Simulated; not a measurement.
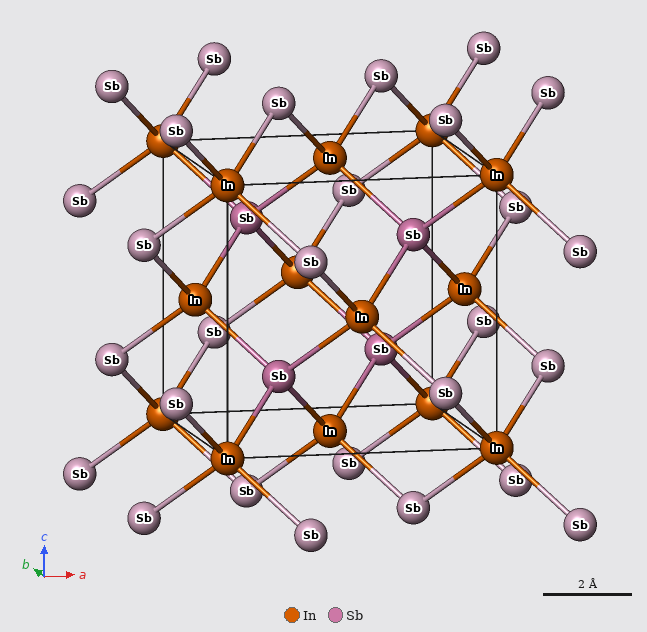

Crystal structure, ball-and-stick style, seen slightly off an axis. The outline marks the conventional unit cell. Bonded neighbours in the next cells are drawn too, in fainter colours.

Size of the cell: a = 6.34 Å, b = 6.34 Å, c = 6.34 Å, α = 90.00°, β = 90.00°, γ = 90.00°.

A stick is drawn for In–Sb up to 3.46 Å (cut-off distances).

Read off the composition.

Answer. InSb. The cell holds 4 In, 4 Sb, counting shared atoms by their share.

Which of the 230 space groups is it?

Answer. F-43m (No. 216), with In on 4a and Sb on 4c.

Describe the connectivity.

Answer. The bonds build a three-dimensional framework.

The initial geometry was a structure as deposited in the Crystallography Open Database. The cell was then strained or its atoms displaced on purpose. The program was used for an electronic-structure calculation on it.

At this level of theory the cell isn't at rest (compressed, at 5 GPa), so its distances can differ from those at equilibrium, the more so the softer the solid.

Time and hardware: the PBEsol single point behind this (2 atoms in its input) needed 4.2 s of wall time on one thread (processor not recorded). Command: `dft run input.yaml --threads 1 --pin off --max-ram 1331MiB --backend cpu --events-out ev --progress --plain --runs-dir out`. The program was a development build.
